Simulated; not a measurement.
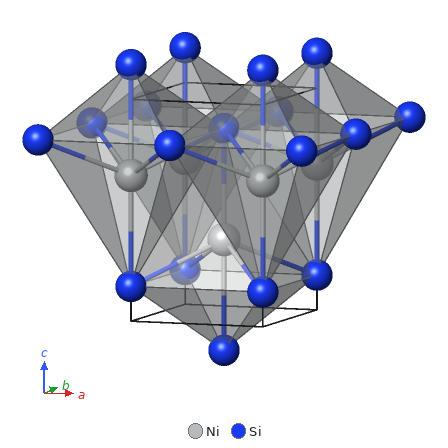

System: SiNi, space group Pmmn (No. 59). The picture shows the conventional cell.

The given structure:
```xyz
4
Lattice="2.9428 0.0000 0.0000 0.0000 3.2803 0.0000 0.0000 0.0000 4.6774" Properties=species:S:1:pos:R:3 pbc="T T T"
Ni    1.4714    1.6402    1.6020
Ni    0.0000    0.0000    3.0754
Si    1.4714    1.6402    3.9438
Si    0.0000    0.0000    0.7337
```

Computed with an electronic-structure code: plane-wave DFT, collinear spins; energies at scaled volumes of the given cell, shape and fractions fixed, counted from the fit's minimum, third-order Birch-Murnaghan fit. Level: RPBE, collinear spin.

| setting | value |
| --- | --- |
| k mesh | 9×8×6 |
| occupations | Fermi–Dirac |
| smearing width | 0.05 eV |
| potentials | built-in PAW |
| wave cutoff | 420 eV |
| density cutoff | 1680 eV |

Predict the energy against volume. The volume takes the values 10.61, 10.84, 11.06, 11.29, 11.51, 11.74, 11.97 Å³/atom.

A third-order Birch–Murnaghan fit gives V0 = 11.92 Å³/atom, B0 = 173 GPa and B′ = 4.6. The energy falls from 95.69 meV/atom at volume 10.61 Å³/atom to 0.11 meV/atom at 11.97 Å³/atom.

```tsv
volume (Å³/atom)	energy (meV/atom)
10.61	95.69
10.84	62.95
11.06	37.89
11.29	19.75
11.51	7.81
11.74	1.46
11.97	0.11
```

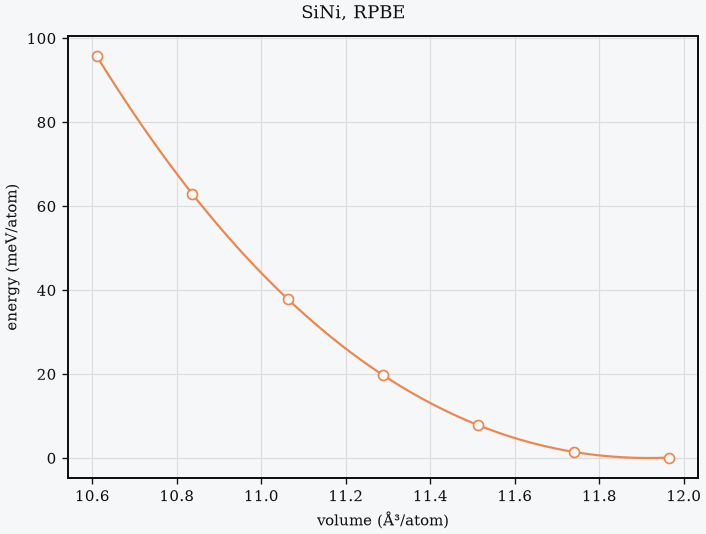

Caveats: the functional was run on potentials made for another functional; the atomic fractions, and in a volume scan the shape, are frozen while scaling, which makes layered, chain and framework solids too stiff.

Time and hardware: the RPBE equation of state behind this (4 atoms in its input) took 76 s of wall time on 2 threads of Arm Neoverse V2. The host was shared, so the time is rough. The program was a development build.
